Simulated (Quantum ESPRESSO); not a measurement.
**Run report: PdTe, geometry relaxation**

PdTe (4 atoms in the cell), computed with Kohn-Sham DFT of a periodic cell, PBEsol, GBRV 1.5 PBEsol, no spin polarisation (Quantum ESPRESSO 7.5).

The structure derives from an entry of the Crystallography Open Database.

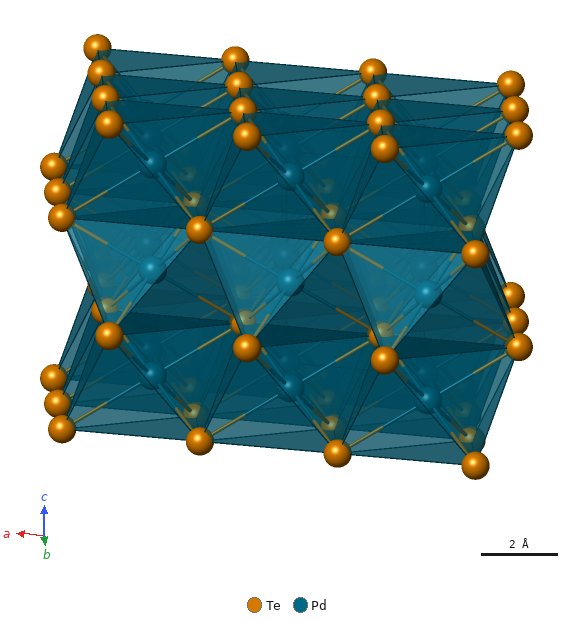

*The starting structure (polyhedral view of the cell of the calculation, repeated 2 × 2 × 1, seen at an oblique angle; polyhedra are completed across the faces of the cell). An atom can appear more than once, as a periodic image.*

Key numbers

| quantity | value |
| --- | --- |
| outcome | converged |
| space group (tolerance 0.01 Å) | P6₃/mmc (194) |
| electrons treated | 44 |
| free energy | −6125.9517 eV |
| Fermi energy | 12.272 eV |
| gap on the k-point mesh | none (metallic) |
| pressure | 0.02 GPa |
| final volume | 84.68 Å³ |
| largest force (length of the vector) | under 0.001 eV/Å |
| hardware | 2 threads of Arm Neoverse V2, 24 GiB of memory available, shared host |
| wall time | 18 s (CPU time 35 s) |
| peak memory | 0.36 GiB |

Remarks

Notes on the run: negative rho. Points of doubt noted for this run: coarse mesh.

Input
```
&CONTROL
  calculation = 'relax'
  prefix = 'pwscf'
  outdir = './tmp'
  pseudo_dir = './pseudo'
  tprnfor = .true.
  tstress = .true.
  disk_io = 'low'
  nstep = 40
  forc_conv_thr = 0.0004
  etot_conv_thr = 1d-05
/
&SYSTEM
  ibrav = 0
  celldm(1) = 8
  nat = 4
  ntyp = 2
  ecutwfc = 45
  ecutrho = 360
  nbnd = 31
  occupations = 'smearing'
  smearing = 'fd'
  degauss = 0.00367493
/
&ELECTRONS
  conv_thr = 8d-10
  electron_maxstep = 120
  mixing_beta = 0.5
/
&IONS
  ion_dynamics = 'bfgs'
/
ATOMIC_SPECIES
Te   127.6000 te_pbesol_v1.uspp.F.UPF
Pd   106.4200 pd_pbesol_v1.4.uspp.F.UPF
CELL_PARAMETERS alat
  0.9807914802573   0.0000000000000   0.0000000000000
 -0.4903957401287   0.8493903377292   0.0000000000000
  0.0000000000000   0.0000000000000   1.3397922007831
ATOMIC_POSITIONS crystal
Te     0.6666666667    0.3333333333    0.7500000000
Te     0.3333333333    0.6666666667    0.2500000000
Pd     0.0000000000    0.0000000000    0.5000000000
Pd     0.0000000000    0.0000000000    0.0000000000
K_POINTS automatic
5 5 4 0 0 0
```

Launched with:
```bash
OMP_NUM_THREADS=1 mpirun -n 2 pw.x -nk 2 -in pw.in > pw.out
```

The program's output
```
This program is part of the open-source Quantum ESPRESSO suite
     for quantum simulation of materials; please cite
         "P. Giannozzi et al., J. Phys.:Condens. Matter 21 395502 (2009);
         "P. Giannozzi et al., J. Phys.:Condens. Matter 29 465901 (2017);
         "P. Giannozzi et al., J. Chem. Phys. 152 154105 (2020);
          URL
     in publications or presentations arising from this work. More details at

     Message from routine setup:
     using ibrav=0 with symmetry is DISCOURAGED, use correct ibrav instead

     K-points division:     npool     =       2
     Subspace diagonalization in iterative solution of the eigenvalue problem:
     a serial algorithm will be used

     G-vector sticks info
     --------------------
     sticks:   dense  smooth     PW     G-vecs:    dense   smooth      PW
     Sum        1531     757    223                65891    23289    3703

     Using Slab Decomposition

     bravais-lattice index     =            0
     lattice parameter (alat)  =       8.0000  a.u.
     unit-cell volume          =     571.4673 (a.u.)^3
     number of atoms/cell      =            4
     number of atomic types    =            2
     number of electrons       =        44.00
     number of Kohn-Sham states=           31
     kinetic-energy cutoff     =      45.0000  Ry
     charge density cutoff     =     360.0000  Ry
     scf convergence threshold =      8.0E-10
     mixing beta               =       0.5000
     number of iterations used =            8  plain     mixing
     energy convergence thresh.=      1.0E-05
     force convergence thresh. =      4.0E-04
     Exchange-correlation= SLA  PW   PSX  PSC
                           (   1   4  10   8   0   0   0)
     nstep                     =           40

     celldm(1)=   8.000000  celldm(2)=   0.000000  celldm(3)=   0.000000
     celldm(4)=   0.000000  celldm(5)=   0.000000  celldm(6)=   0.000000

     crystal axes: (cart. coord. in units of alat)
               a(1) = (   0.980791   0.000000   0.000000 )
               a(2) = (  -0.490396   0.849390   0.000000 )
               a(3) = (   0.000000   0.000000   1.339792 )

     reciprocal axes: (cart. coord. in units 2 pi/alat)
               b(1) = (  1.019585  0.588658 -0.000000 )
               b(2) = (  0.000000  1.177315  0.000000 )
               b(3) = (  0.000000 -0.000000  0.746384 )

     PseudoPot. # 1 for Te read from file:
     te_pbesol_v1.uspp.F.UPF
     Pseudo is Ultrasoft + core correction, Zval =  6.0
     Generated by new atomic code, or converted to UPF format
     Using radial grid of  891 points,  5 beta functions with:
                l(1) =   0
                l(2) =   0
                l(3) =   1
                l(4) =   1
                l(5) =   2
     Q(r) pseudized with  6 coefficients,  rinner =    1.800   1.800   1.800
                                                       1.800   1.800

     PseudoPot. # 2 for Pd read from file:
     pd_pbesol_v1.4.uspp.F.UPF
     Pseudo is Ultrasoft + core correction, Zval = 16.0
     Generated by new atomic code, or converted to UPF format
     Using radial grid of  887 points,  6 beta functions with:
                l(1) =   0
                l(2) =   0
                l(3) =   1
                l(4) =   1
                l(5) =   2
                l(6) =   2
     Q(r) pseudized with  8 coefficients,  rinner =    1.130   1.130   1.130
                                                       1.130   1.130

     atomic species   valence    mass     pseudopotential
     Te                6.00   127.60000     Te( 1.00)
     Pd               16.00   106.42000     Pd( 1.00)

     24 Sym. Ops., with inversion, found (12 have fractional translation)

   Cartesian axes

     site n.     atom                  positions (alat units)
         1        Te     tau(   1) = (   0.4903957   0.2831301   1.0048442  )
         2        Te     tau(   2) = (  -0.0000000   0.5662602   0.3349481  )
         3        Pd     tau(   3) = (   0.0000000   0.0000000   0.6698961  )
         4        Pd     tau(   4) = (   0.0000000   0.0000000   0.0000000  )

     number of k points=    15  Fermi-Dirac smearing, width (Ry)=  0.0037
                       cart. coord. in units 2pi/alat
        k(    1) = (   0.0000000   0.0000000   0.0000000), wk =   0.0200000
        k(    2) = (   0.0000000   0.0000000   0.1865961), wk =   0.0400000
        k(    3) = (   0.0000000   0.0000000  -0.3731922), wk =   0.0200000
        k(    4) = (   0.0000000   0.2354630   0.0000000), wk =   0.1200000
        k(    5) = (   0.0000000   0.2354630   0.1865961), wk =   0.2400000
        k(    6) = (   0.0000000   0.2354630  -0.3731922), wk =   0.1200000
        k(    7) = (   0.0000000   0.4709260   0.0000000), wk =   0.1200000
        k(    8) = (   0.0000000   0.4709260   0.1865961), wk =   0.2400000
        k(    9) = (   0.0000000   0.4709260  -0.3731922), wk =   0.1200000
        k(   10) = (   0.2039169   0.3531945   0.0000000), wk =   0.1200000
        k(   11) = (   0.2039169   0.3531945   0.1865961), wk =   0.2400000
        k(   12) = (   0.2039169   0.3531945  -0.3731922), wk =   0.1200000
        k(   13) = (   0.2039169   0.5886575   0.0000000), wk =   0.1200000
        k(   14) = (   0.2039169   0.5886575   0.1865961), wk =   0.2400000
        k(   15) = (   0.2039169   0.5886575  -0.3731922), wk =   0.1200000

     Dense  grid:    65891 G-vectors     FFT dimensions: (  48,  48,  72)

     Smooth grid:    23289 G-vectors     FFT dimensions: (  36,  36,  48)

     Initial potential from superposition of free atoms

     starting charge      42.9996, renormalised to      44.0000

     negative rho (up, down):  1.426E-01 0.000E+00
     Starting wfcs are   32 randomized atomic wfcs

     Self-consistent Calculation

     iteration #  1     ecut=    45.00 Ry     beta= 0.50
     Davidson diagonalization with overlap
     ethr =  1.00E-02,  avg # of iterations =  5.7

     negative rho (up, down):  1.409E-01 0.000E+00

     total energy              =    -447.95658215 Ry
     estimated scf accuracy    <       4.59207751 Ry

     iteration #  2     ecut=    45.00 Ry     beta= 0.50
     Davidson diagonalization with overlap
     ethr =  1.00E-02,  avg # of iterations =  2.1

     negative rho (up, down):  1.441E-01 0.000E+00

     total energy              =    -449.69823177 Ry
     estimated scf accuracy    <       5.00698569 Ry

     iteration #  3     ecut=    45.00 Ry     beta= 0.50
     Davidson diagonalization with overlap
     ethr =  1.00E-02,  avg # of iterations =  2.0

     negative rho (up, down):  1.450E-01 0.000E+00

     total energy              =    -450.19811533 Ry
     estimated scf accuracy    <       0.17404905 Ry

     iteration #  4     ecut=    45.00 Ry     beta= 0.50
     Davidson diagonalization with overlap
     ethr =  3.96E-04,  avg # of iterations =  2.2

     negative rho (up, down):  1.455E-01 0.000E+00

     total energy              =    -450.24497473 Ry
     estimated scf accuracy    <       0.02476250 Ry

     iteration #  5     ecut=    45.00 Ry     beta= 0.50
     Davidson diagonalization with overlap
     ethr =  5.63E-05,  avg # of iterations =  1.7

     negative rho (up, down):  1.459E-01 0.000E+00

     total energy              =    -450.24908197 Ry
     estimated scf accuracy    <       0.00016123 Ry

     iteration #  6     ecut=    45.00 Ry     beta= 0.50
     Davidson diagonalization with overlap
     ethr =  3.66E-07,  avg # of iterations =  4.9

     negative rho (up, down):  1.460E-01 0.000E+00

     total energy              =    -450.24914305 Ry
     estimated scf accuracy    <       0.00001387 Ry

     iteration #  7     ecut=    45.00 Ry     beta= 0.50
     Davidson diagonalization with overlap
     ethr =  3.15E-08,  avg # of iterations =  2.3

     negative rho (up, down):  1.460E-01 0.000E+00

     total energy              =    -450.24914745 Ry
     estimated scf accuracy    <       0.00000232 Ry

     iteration #  8     ecut=    45.00 Ry     beta= 0.50
     Davidson diagonalization with overlap
     ethr =  5.28E-09,  avg # of iterations =  1.9

     negative rho (up, down):  1.460E-01 0.000E+00

     total energy              =    -450.24914797 Ry
     estimated scf accuracy    <       0.00000002 Ry

     iteration #  9     ecut=    45.00 Ry     beta= 0.50
     Davidson diagonalization with overlap
     ethr =  5.49E-11,  avg # of iterations =  4.7

     negative rho (up, down):  1.460E-01 0.000E+00

     total energy              =    -450.24914799 Ry
     estimated scf accuracy    <       0.00000002 Ry

     iteration # 10     ecut=    45.00 Ry     beta= 0.50
     Davidson diagonalization with overlap
     ethr =  3.51E-11,  avg # of iterations =  2.0

     negative rho (up, down):  1.460E-01 0.000E+00

     total energy              =    -450.24914800 Ry
     estimated scf accuracy    <          2.2E-09 Ry

     iteration # 11     ecut=    45.00 Ry     beta= 0.50
     Davidson diagonalization with overlap
     ethr =  5.09E-12,  avg # of iterations =  2.0

     negative rho (up, down):  1.460E-01 0.000E+00

     End of self-consistent calculation

          k = 0.0000 0.0000 0.0000 (  2933 PWs)   bands (ev):

   -38.1848 -38.1490 -38.1490 -38.1334 -38.1334 -38.0229  -1.2787   1.1014
     5.7043   6.8032   6.8032   7.7644   8.5752   8.5752   9.0049   9.0049
    10.1151  10.1151  11.1439  11.1439  11.9970  12.7328  14.0340  14.0340
    14.4880  15.5411  17.4121  17.4121  20.6849  20.6849  21.1565

          k = 0.0000 0.0000 0.1866 (  2951 PWs)   bands (ev):

   -38.1613 -38.1467 -38.1467 -38.1356 -38.1356 -38.0468  -1.0385   0.5597
     6.5296   7.0179   7.0179   8.0085   8.4853   8.4853   8.7341   8.7341
     9.6888   9.6888  11.2417  11.4777  11.9882  11.9882  13.8245  13.8245
    15.2756  16.5686  17.5390  17.5390  19.3750  19.3750  20.2218

          k = 0.0000 0.0000-0.3732 (  2914 PWs)   bands (ev):

   -38.1412 -38.1412 -38.1412 -38.1412 -38.1043 -38.1043  -0.3620  -0.3620
     7.6287   7.6287   7.6287   7.6287   7.9455   7.9455   9.1554   9.1554
     9.1554   9.1554  10.3959  10.3959  13.1201  13.1201  13.1201  13.1201
    16.6887  16.6887  18.1071  18.1071  18.1071  18.1071  19.3215

          k = 0.0000 0.2355 0.0000 (  2921 PWs)   bands (ev):

   -38.1846 -38.1499 -38.1492 -38.1341 -38.1335 -38.0228  -0.9239   0.9796
     6.1895   6.9157   7.1098   7.4873   8.0888   8.4165   8.5655   9.1530
     9.9280  10.0499  10.1095  10.7305  11.7305  12.4248  13.1626  13.9820
    15.8230  17.1704  17.9966  18.1729  18.7933  18.9624  19.3125

          k = 0.0000 0.2355 0.1866 (  2923 PWs)   bands (ev):

   -38.1611 -38.1476 -38.1469 -38.1364 -38.1358 -38.0467  -0.7108   0.6023
     6.2940   7.1113   7.4348   7.7586   8.0195   8.2795   8.6192   8.9810
     9.5781   9.6626  10.6628  11.2998  11.5448  11.8000  12.9246  13.5776
    16.2462  16.4769  17.8448  18.6737  19.1349  19.4477  19.9942

          k = 0.0000 0.2355-0.3732 (  2924 PWs)   bands (ev):

   -38.1420 -38.1420 -38.1414 -38.1414 -38.1041 -38.1041  -0.1285  -0.1285
     6.7841   6.7841   7.6508   7.6508   8.3754   8.3754   9.0639   9.0639
     9.2103   9.2103  10.8263  10.8263  11.9408  11.9408  12.6487  12.6487
    16.4447  16.4447  18.5625  18.5625  19.1184  19.1184  20.9490

          k = 0.0000 0.4709 0.0000 (  2914 PWs)   bands (ev):

   -38.1843 -38.1514 -38.1496 -38.1352 -38.1337 -38.0227  -0.0801   0.6484
     5.8914   7.0222   7.2688   7.8087   8.0691   8.2283   8.5968   9.3904
     9.4137   9.6345   9.9704  10.1087  10.5450  10.9444  13.1505  14.3987
    15.8972  16.6200  17.2093  17.3126  20.5109  21.8693  21.9108

          k = 0.0000 0.4709 0.1866 (  2916 PWs)   bands (ev):

   -38.1608 -38.1491 -38.1473 -38.1376 -38.1361 -38.0466   0.0353   0.5567
     5.8919   6.6243   7.1897   7.9160   8.2654   8.4379   8.5992   9.2826
     9.3703   9.6073   9.9048  10.2246  10.7422  11.3549  13.3721  13.4258
    15.0002  16.2097  18.7051  18.9949  19.8636  20.9428  22.0987

          k = 0.0000 0.4709-0.3732 (  2910 PWs)   bands (ev):

   -38.1433 -38.1433 -38.1417 -38.1417 -38.1039 -38.1039   0.3072   0.3072
     6.0655   6.0655   7.6522   7.6522   8.3047   8.3047   9.1119   9.1119
     9.4189   9.4189   9.8873   9.8873  11.9276  11.9276  12.5003  12.5003
    15.6790  15.6790  18.9624  18.9624  20.9969  20.9969  22.3689

          k = 0.2039 0.3532 0.0000 (  2906 PWs)   bands (ev):

   -38.1844 -38.1509 -38.1498 -38.1348 -38.1339 -38.0227  -0.3213   0.7851
     6.5213   6.9831   7.0417   7.1981   8.0988   8.1003   8.3005   9.3628
     9.4617  10.0063  10.0875  10.1079  11.2097  12.4570  12.5084  12.8644
    16.0579  17.2248  17.8434  18.4893  19.2076  19.9204  22.0543

          k = 0.2039 0.3532 0.1866 (  2905 PWs)   bands (ev):

   -38.1609 -38.1485 -38.1475 -38.1372 -38.1362 -38.0466  -0.1697   0.6153
     6.4571   6.4906   7.1655   7.5885   7.9422   8.5414   8.7167   9.2149
     9.4088   9.6364   9.9526  10.5760  10.9939  11.5984  12.2221  13.8500
    16.6461  17.0158  17.7292  18.1176  19.0972  21.0056  21.1438

          k = 0.2039 0.3532-0.3732 (  2920 PWs)   bands (ev):

   -38.1429 -38.1429 -38.1419 -38.1419 -38.1039 -38.1039   0.2128   0.2128
     6.3269   6.3269   7.5015   7.5015   8.3852   8.3852   9.0638   9.0638
     9.3834   9.3834  10.3425  10.3425  10.8788  10.8788  13.2281  13.2281
    16.8448  16.8448  18.3960  18.3960  19.5983  19.5983  21.3684

          k = 0.2039 0.5887 0.0000 (  2920 PWs)   bands (ev):

   -38.1842 -38.1514 -38.1503 -38.1352 -38.1342 -38.0227   0.3258   0.4912
     5.7147   6.7455   7.0711   7.6730   8.0646   8.4522   8.8750   9.3456
     9.4454   9.9655  10.0732  10.0791  10.2170  11.3869  12.2066  12.6333
    15.4297  17.1615  18.5365  20.0307  20.0802  20.7353  22.4892

          k = 0.2039 0.5887 0.1866 (  2907 PWs)   bands (ev):

   -38.1607 -38.1490 -38.1479 -38.1375 -38.1366 -38.0465   0.3682   0.4876
     5.8888   6.6131   7.0893   7.5171   8.0069   8.5684   8.6931   9.3179
     9.4194   9.8733   9.9100   9.9126  10.2032  11.4009  12.3966  13.5127
    16.3747  17.2826  17.7135  19.5844  19.9253  20.8472  21.3195

          k = 0.2039 0.5887-0.3732 (  2878 PWs)   bands (ev):

   -38.1433 -38.1433 -38.1423 -38.1423 -38.1038 -38.1038   0.4476   0.4476
     6.2322   6.2322   7.3738   7.3738   8.0343   8.0343   9.1968   9.1968
     9.4429   9.4429   9.7555   9.7555  10.6457  10.6457  14.0025  14.0025
    16.5418  16.5418  18.6800  18.6800  19.9317  19.9317  21.5361

     the Fermi energy is    12.2724 ev

!    total energy              =    -450.24914800 Ry
     estimated scf accuracy    <          3.7E-11 Ry
     smearing contrib. (-TS)   =      -0.00121652 Ry
     internal energy E=F+TS    =    -450.24793148 Ry

     The total energy is F=E-TS. E is the sum of the following terms:
     one-electron contribution =    -195.89691049 Ry
     hartree contribution      =     125.30677843 Ry
     xc contribution           =     -91.19634153 Ry
     ewald contribution        =    -288.46145789 Ry

     convergence has been achieved in  11 iterations

     negative rho (up, down):  1.460E-01 0.000E+00

     Forces acting on atoms (cartesian axes, Ry/au):

     atom    1 type  1   force =    -0.00000000   -0.00000000    0.00000000
     atom    2 type  1   force =     0.00000000    0.00000000   -0.00000000
     atom    3 type  2   force =     0.00000000    0.00000000   -0.00000000
     atom    4 type  2   force =     0.00000000    0.00000000    0.00000000

     Total force =     0.000000     Total SCF correction =     0.000000

     Computing stress (Cartesian axis) and pressure

     negative rho (up, down):  1.460E-01 0.000E+00
          total   stress  (Ry/bohr**3)                   (kbar)     P=        0.18
   0.00002652   0.00000000   0.00000000            3.90        0.00        0.00
   0.00000000   0.00002652   0.00000000            0.00        3.90        0.00
   0.00000000   0.00000000  -0.00004938            0.00        0.00       -7.26

     BFGS Geometry Optimization
     Energy error            =      4.4E-50 Ry
     Gradient error          =      1.0E-25 Ry/Bohr

     bfgs converged in   1 scf cycles and   0 bfgs steps
     (criteria: energy <  1.0E-05 Ry, force <  4.0E-04 Ry/Bohr)

     End of BFGS Geometry Optimization

     Final energy             =    -450.2491479960 Ry
Begin final coordinates

ATOMIC_POSITIONS (crystal)
Te               0.6666666667        0.3333333333        0.7500000000
Te               0.3333333333        0.6666666667        0.2500000000
Pd               0.0000000000        0.0000000000        0.5000000000
Pd               0.0000000000        0.0000000000        0.0000000000
End final coordinates

=------------------------------------------------------------------------------=
   JOB DONE.
=------------------------------------------------------------------------------=
```

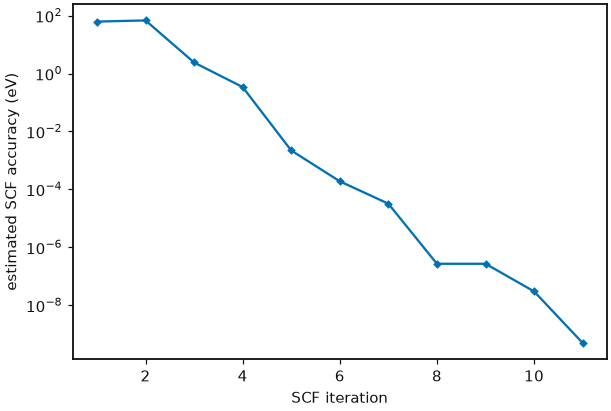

*Convergence of the self-consistent field: estimated SCF accuracy against the iteration.*

The field takes 11 iterations in all.
